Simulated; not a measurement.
# ZnSe: what the fields show

The calculation's input:

```
crystal:
  lattice:
    - [4.107702, 0.0, 0.0]
    - [0.0, 4.107702, 0.0]
    - [0.0, 0.0, 6.07035]
  atoms:
    - { symbol: Se, position: [0.5, 0.0, 0.75372] }
    - { symbol: Se, position: [0.0, 0.5, 0.24628] }
    - { symbol: Zn, position: [0.5, 0.5, 0.0] }
    - { symbol: Zn, position: [0.0, 0.0, 0.0] }
hamiltonian:
  xc: { exchange: pbe, correlation: pbe, exx: { coeff: 0.3, omega: 0.2 } }
  pseudopotentials: { kind: paw }
kpoints:
  mp_grid: { grid: [4, 4, 3] }
scf:
  occupations: { method: fermi_dirac, width: 0.05 }
output:
  forces: true
  stress: true
  eigenvalues: true
  write_density: true
  write_potential: true
  elf: true
  volumetric_format: npy
```

Run with:

```sh
dft run input.yaml --threads 2 --pin off --max-ram 5632MiB --backend cpu --events-out ev --progress --plain --runs-dir out
```

Below, planes, directions and counts refer to the conventional cell (a = 4.11 Å, b = 4.11 Å, c = 6.07 Å, α = 90.00°, β = 90.00°, γ = 90.00°).

Space group P4/nmm; a cell that goes back to a database of computed crystals (as listed there, or changed since), not necessarily the ambient phase; not relaxed (largest force 0.4 eV/Å).

These are results of Kohn-Sham DFT of a periodic cell, HSE06 form with a typed share of exact exchange, built-in PAW, not measurements.

The density is the valence pseudo-density of a PAW calculation; it isn't the true density close to the nuclei.

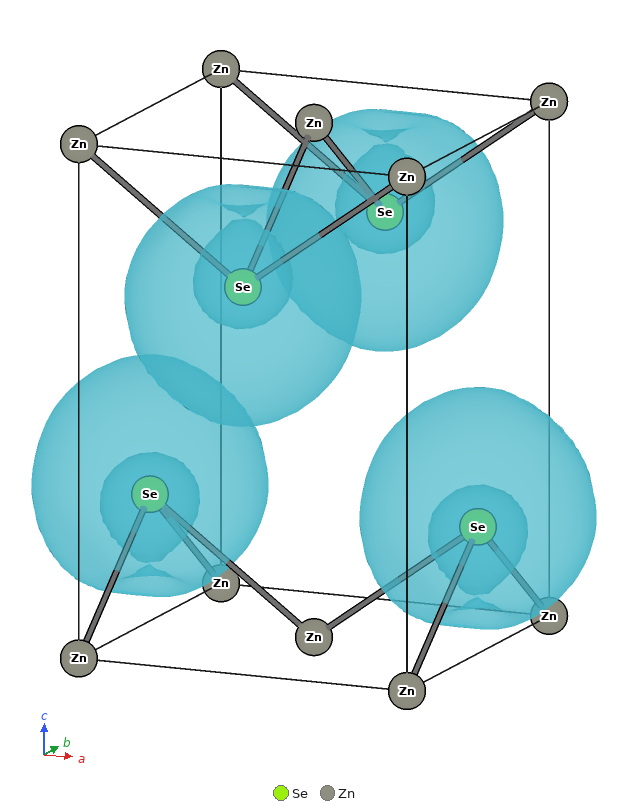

Figure 1. Isosurface of the electron localisation function at 0.65 (cyan), seen slightly off an axis. Core shells and regions of very low density are left out. Sticks mark near contacts.

Where are the electrons localised?

Answer. At this value the surface marks out two regions wrapped around Se (the valence shell of each), counted in one cell of 4 atoms. Regions shared between cells count once. Along the contacts the grid gives the following. Zn–Se (2.54 Å): the ELF is about 0.55 at the midpoint.

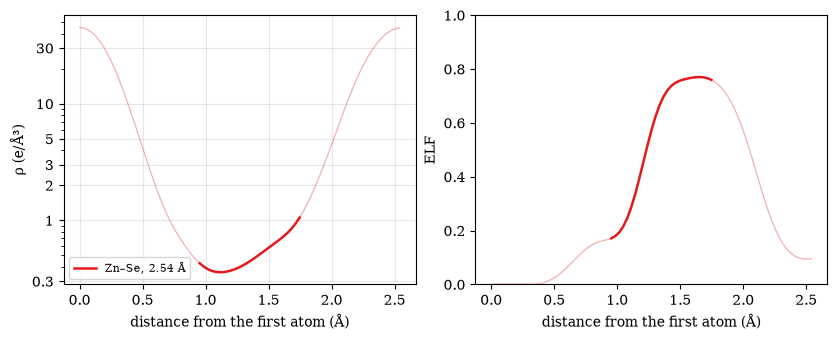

Figure 2. Valence charge density (pseudo) and electron localisation function along straight lines between neighbouring atoms. Thin, pale parts lie inside the atomic spheres.

What can be read from the curves?

Answer. Zn–Se (2.54 Å): the density is about 0.4 e/Å³ at the midpoint; the ELF is about 0.55 at the midpoint.

Does the calculation give a band gap?

Answer. It is gapped, with a Kohn–Sham gap of 3.2 eV on the k-point mesh, an upper bound to the gap of this method.

Timing: a run of the calculation behind this (4 atoms in its input) needed 37 s of wall time on 2 threads of AMD EPYC 7R13 (Zen 3), with a peak memory of 1.5 GiB. The host was shared with other jobs. The program was a development build.
